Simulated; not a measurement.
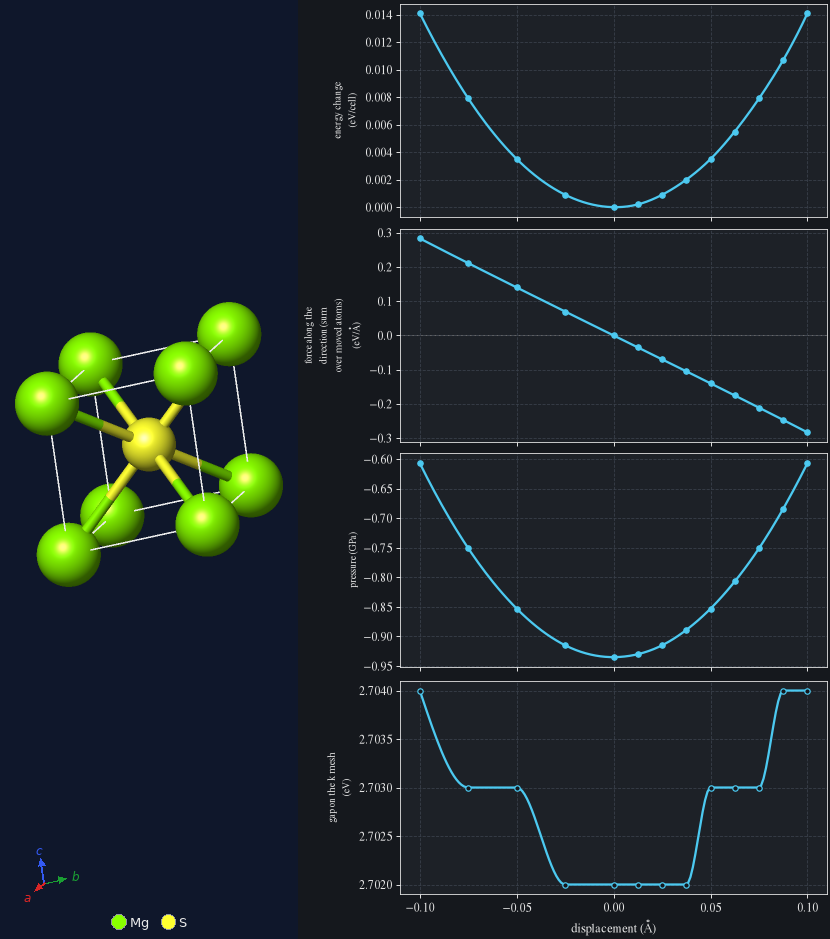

The picture above shows the energy change, force along the direction (sum over moved atoms), pressure and gap on the k mesh against displacement for MgS, space group Fm-3m (No. 225). The cell is drawn beside the plot.

Structure:
```
CELL_PARAMETERS angstrom
0.00000 2.60165 2.60165
2.60165 0.00000 2.60165
2.60165 2.60165 0.00000
ATOMIC_POSITIONS crystal
Mg 0.00000 0.00000 0.00000
S 0.50000 0.50000 0.50000
```

Method: all atoms of one element of a crystal moved along a line, all else fixed, by plane-wave density functional theory with PAW datasets, free energies less that of the undisturbed cell, pressure positive in compression; scalar-relativistic. Level: PBEsol, no spin polarisation.

```
       setting                                        value
   wave cutoff                                       420 eV
        k mesh                                        8×8×8
   occupations                                     Gaussian
smearing width                                      0.05 eV
       k shift                       (0, 0, 0) (mesh steps)
         start                                     as given
 moved element                                           Mg
     direction  (0.7071, 0.7071, 0) (Cartesian unit vector)
```

The points at displacement −0.075, −0.025, 0.05 and 0.1 follow from computed ones by symmetry.

> Where is the energy change lowest, and are there other minima?

The lowest computed point is at displacement 0.0000 Å (0.0000 eV/cell), and no other minimum shows.

> How does the force along the direction (sum over moved atoms) vary with displacement?

It falls from 0.2833 eV/Å at displacement −0.1000 Å to −0.2833 eV/Å at 0.1000 Å, and changes sign near 0.000 Å.

Note: reference crystal is not relaxed.

The computed values:

```
displacement (Å)  energy change (eV/cell)  force along the direction (sum over moved atoms) (eV/Å)  pressure (GPa)  gap on the k mesh (eV)
         -0.1000                   0.0141                                                   0.2833          -0.607                   2.704
         -0.0750                   0.0079                                                   0.2110          -0.751                   2.703
         -0.0500                   0.0035                                                   0.1400          -0.853                   2.703
         -0.0250                   0.0009                                                   0.0697          -0.915                   2.702
          0.0000                   0.0000                                                   0.0000          -0.935                   2.702
          0.0125                   0.0002                                                  -0.0349          -0.930                   2.702
          0.0250                   0.0009                                                  -0.0697          -0.915                   2.702
          0.0375                   0.0020                                                  -0.1048          -0.889                   2.702
          0.0500                   0.0035                                                  -0.1400          -0.853                   2.703
          0.0625                   0.0055                                                  -0.1754          -0.807                   2.703
          0.0750                   0.0079                                                  -0.2110          -0.751                   2.703
          0.0875                   0.0107                                                  -0.2469          -0.684                   2.704
          0.1000                   0.0141                                                  -0.2833          -0.607                   2.704
```

Timing: 9 of the runs behind this (PBEsol single point; inputs of 2 atoms) took 1.6 to 4.6 s of wall time each (median 3.2 s), on one thread of Arm Neoverse N1 or Arm Neoverse V2. Launch command: `dft run input.yaml --threads 1 --pin off --max-ram 2560MiB --backend cpu --events-out ev --progress --plain --runs-dir out`. The hosts were shared, and the program was a development build.
